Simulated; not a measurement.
# Geometry relaxation, with input and output: Al2Cu (part 2 of 2)

Continued. System: Al2Cu (P4/mmm, 3 atoms in the cell). Method: DFT, r2SCAN, PAW with the program's default frozen-core files, scalar-relativistic, no spin polarisation; cutoff 500 eV, 9×9×12 k-mesh, Fermi–Dirac smearing of 0.05 eV. The structure derives from a Materials Project entry. It belongs to a series of runs on one base structure; here: shape and atoms relaxed at 1 of the volume.

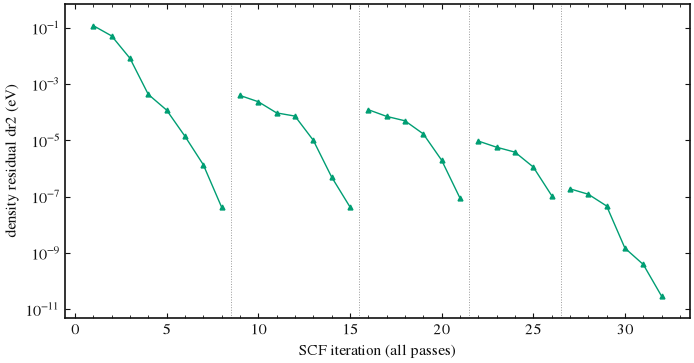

*Convergence of the self-consistent field: density residual dr2 against the SCF iteration. The dotted lines part the SCF passes of the relaxation: geometry steps, rejected trials and re-solves on a re-selected basis.*

The 5 passes take 5 to 8 iterations each, 32 in all.

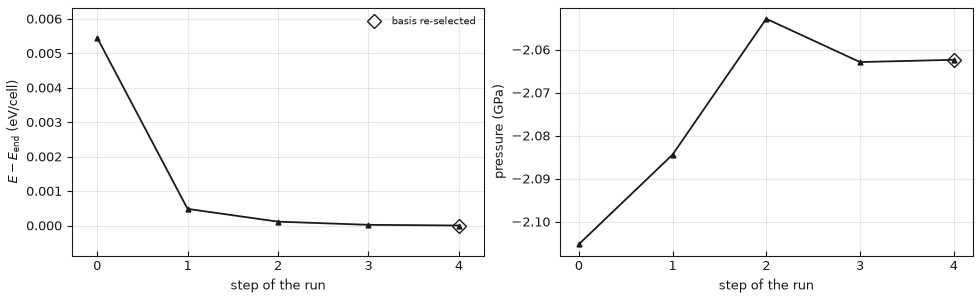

*Progress of the relaxation, step by step (the first geometry is step 0 here and step 1 in the log).*

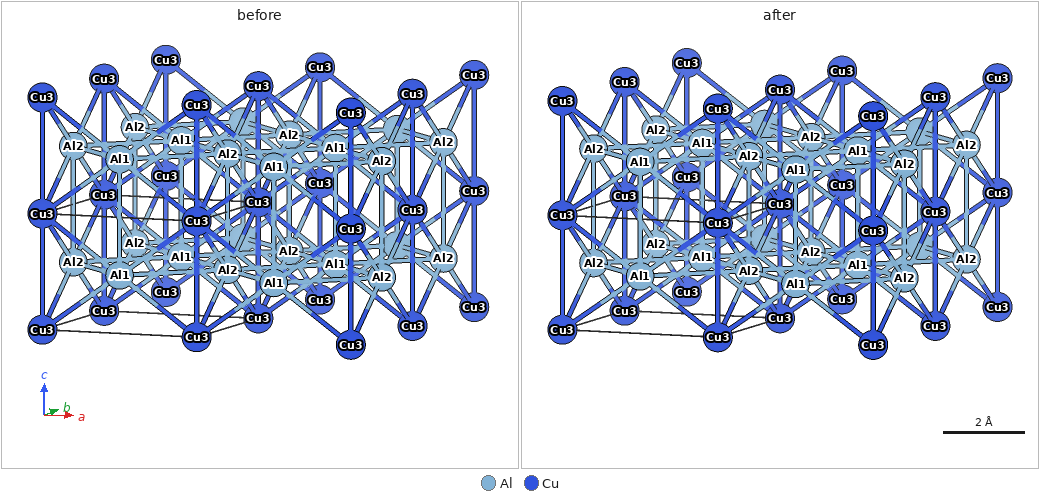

*Before (left) and after (right) the relaxation, at one scale (ball-and-stick view of the cell of the calculation, repeated 2 × 2 × 2, seen slightly off an axis).*

After 3 geometry steps the energy has fallen by 5.4 meV per cell of the calculation. All forces vanish by symmetry, so only the cell relaxes. The pressure goes from −2.11 to −2.06 GPa. The atoms keep their places relative to the cell (all moves are under 0.005 Å). The drawn cell changes at constant volume: a = b 4.105 → 4.137 Å (+0.8 %), c 2.891 → 2.848 Å (−1.5 %). Among the contacts that change: Al1–Al1 2.891 → 2.848 Å, Cu3–Cu3 2.891 → 2.848 Å, Al1–Al2 2.903 → 2.925 Å. The space group stays P4/mmm (No. 123). A last SCF at the same geometry on a re-selected plane-wave basis shifts the energy by next to nothing (0.0 meV per cell of the calculation). (Atoms are counted from 1 in the order of the input.)

```
basis re-selected at this cell: Δ(F+E_penalty+E_count) = -1.998e-5 eV, ΔP = +0.001 GPa vs the last step (what re-selecting the basis moved, of the pressure what is left beyond the Pulay correction that the steps carried, after the strain that the cell walked since its last selection, with what the two solves' SCF thresholds leave and, on support functions, any second-order correction that the steps lacked; it is no measure of the basis error at this ecutwfc). The dense FFT grid was sized anew with the basis: this SCF ran on 32×32×24 points, the steps before it on 30×30×24, so part of this shift can come from that change (see relax.cell in the input reference). This SCF's stress stands 1.32e-2 GPa from its target on what of the cell is left free (relax.cell.stress_tol is 5.00e-2 GPa) and its largest allowed force component is 1.48e-31 eV/Å (relax.f_tol is 1.00e-2 eV/Å): within both
SCF converged after 6 iterations
Free energy (F): -7712.178193 eV
Harris-Foulkes:  -7712.178193 eV  (|F-HF|=7.28e-12)
Internal energy: -7712.170865 eV  (E = F + TS)
E sigma→0 (E₀):  -7712.174529 eV
Entropy (-TS):   -0.007328 eV (-2.443 meV/atom)
Fermi energy:    9.348097 eV
--- Per-component energies (eV) ---
  E_band       = -524.423819
  E_kinetic    = 345.019556
  E_local      = -6212.311495  (includes V_loc(G=0)·N_el)
  E_nonlocal   = 408.551774
  E_hartree    = 2799.630554
  E_xc         = -157.544262
  E_vxc        = -188.125879  (∫ρ·V_xc dr)
  E_paw        = -2619.351723  (= ΣΔE_a)
  E_vpaw       = -488.776077  (= ΣTr[D̂ρ^β])
  E_aug_tail   = 0.000144  (compensation charges beyond the density's cutoff)
  E_vtau       = 11.956606  (kinetic-family band-sum trace: ∫τ·v_τ [+ j·A + Jᵃ·Aᵃ] dr)
  E_ewald      = -2275.744089
  E_core_change = -0.421324  (= ΣΔE_core)
  E_smearing   = -0.007328  (= −TS)
  E_closure    = 0.000000  (closes the sum)
  Σ components = -7712.178193   (vs F -7712.178193, Δ=0.00e0)
--- Forces (eV/Å), atoms counted from 1 ---
  atom   1  Al    -0.00000000    -0.00000000     0.00000000
  atom   2  Al     0.00000000     0.00000000     0.00000000
  atom   3  Cu     0.00000000     0.00000000     0.00000000
  max |Σ_I F_I| component: 1.48e-31 eV/Å
--- Stress (GPa, compression-positive) ---
       -2.068956       0.000000       0.000000
        0.000000      -2.068956       0.000000
        0.000000       0.000000      -2.049187
  P = ⅓ Tr σ = -2.0624 GPa (-20.624 kbar)
--- Relaxed structure (4 steps of the walk, 4 accepted, 1 SCFs on fresh bases) ---
  F+E_penalty+E_count = -7712.17819292 eV   max|allowed force component| = 1.479e-31 eV/Å   (the final SCF, on the basis selected at the relaxed cell)
  cell:  # Å, volume = 48.7259 Å³
    - [4.136600440788665, -2.1646428670819235e-34, 0.0]
    - [-2.1646428670819235e-34, 4.136600440788665, 0.0]
    - [0.0, 0.0, 2.847559405681635]
  atoms:
    - { symbol: Al, position: [0.5, 1.832601781183086e-37, 0.5] }
    - { symbol: Al, position: [-1.2217345207935885e-37, 0.5, 0.5] }
    - { symbol: Cu, position: [1.527168150981119e-36, -3.665203562356241e-37, 0.0] }
```

Trajectory as extended XYZ (Å, eV, eV/Å), 5 frames, from step=1 to step=5:
```
3
Lattice="4.1052 0.0000 0.0000 0.0000 4.1052 0.0000 0.0000 0.0000 2.8913" Properties=species:S:1:pos:R:3:forces:R:3 step=1 energy=-7712.17274 pressure_GPa=-2.11
Al    2.0526    0.0000    1.4457    0.0000   0.0000   0.0000
Al    0.0000    2.0526    1.4457    0.0000   0.0000   0.0000
Cu    0.0000    0.0000    0.0000    0.0000   0.0000   0.0000
3
Lattice="4.1278 0.0000 0.0000 0.0000 4.1278 0.0000 0.0000 0.0000 2.8597" Properties=species:S:1:pos:R:3:forces:R:3 step=2 energy=-7712.17771 pressure_GPa=-2.08
Al    2.0639    0.0000    1.4299    0.0000   0.0000   0.0000
Al    0.0000    2.0639    1.4299    0.0000   0.0000   0.0000
Cu    0.0000    0.0000    0.0000    0.0000   0.0000   0.0000
3
Lattice="4.1400 0.0000 0.0000 0.0000 4.1400 0.0000 0.0000 0.0000 2.8428" Properties=species:S:1:pos:R:3:forces:R:3 step=3 energy=-7712.17808 pressure_GPa=-2.05
Al    2.0700    0.0000    1.4214    0.0000   0.0000   0.0000
Al    0.0000    2.0700    1.4214    0.0000   0.0000   0.0000
Cu    0.0000    0.0000    0.0000    0.0000   0.0000   0.0000
3
Lattice="4.1366 0.0000 0.0000 0.0000 4.1366 0.0000 0.0000 0.0000 2.8476" Properties=species:S:1:pos:R:3:forces:R:3 step=4 energy=-7712.17817 pressure_GPa=-2.06
Al    2.0683    0.0000    1.4238    0.0000   0.0000   0.0000
Al    0.0000    2.0683    1.4238    0.0000   0.0000   0.0000
Cu    0.0000    0.0000    0.0000    0.0000   0.0000   0.0000
3
Lattice="4.1366 0.0000 0.0000 0.0000 4.1366 0.0000 0.0000 0.0000 2.8476" Properties=species:S:1:pos:R:3:forces:R:3 step=5 energy=-7712.17819 pressure_GPa=-2.06
Al    2.0683    0.0000    1.4238    0.0000   0.0000   0.0000
Al    0.0000    2.0683    1.4238    0.0000   0.0000   0.0000
Cu    0.0000    0.0000    0.0000    0.0000   0.0000   0.0000
```

The run was set up as follows.

Input:
```yaml
crystal:
  lattice:
    - [4.105182, 0.0, 0.0]
    - [0.0, 4.105182, 0.0]
    - [0.0, 0.0, 2.891313]
  atoms:
    - { symbol: Al, position: [0.5, 0.0, 0.5] }
    - { symbol: Al, position: [0.0, 0.5, 0.5] }
    - { symbol: Cu, position: [0.0, 0.0, 0.0] }
kpoints:
  mp_grid: { grid: [9, 9, 12] }
scf:
  occupations: { method: fermi_dirac, width: 0.05 }
hamiltonian:
  xc: r2scan
  pseudopotentials: { kind: paw }
output:
  forces: true
  stress: true
relax:
  f_tol: 0.01
  max_steps: 30
  cell: { stress_tol: 0.05, fix: [volume] }
```

Command:
```bash
dft run input.yaml --threads 1 --pin off --max-ram 3072MiB --backend cpu --events-out ev --progress --plain --runs-dir out
```

Key numbers:

```json
{"quantity": "outcome", "value": "converged"}
{"quantity": "space group (tolerance 0.01 Å)", "value": "P4/mmm (123)"}
{"quantity": "electrons treated", "value": "25"}
{"quantity": "free energy", "value": "−7712.1782 eV"}
{"quantity": "Fermi energy", "value": "9.348 eV"}
{"quantity": "pressure", "value": "−2.06 GPa"}
{"quantity": "final volume", "value": "48.73 Å³"}
{"quantity": "largest force (length of the vector) at the end", "value": "under 0.001 eV/Å"}
{"quantity": "final cell", "value": "a = 4.137 Å, b = 4.137 Å, c = 2.848 Å, α = 90.00°, β = 90.00°, γ = 90.00°"}
{"quantity": "hardware", "value": "1 thread of Arm Neoverse V2, 24 GiB of memory available, shared host"}
{"quantity": "wall time", "value": "45 s"}
{"quantity": "peak memory", "value": "0.49 GiB"}
```
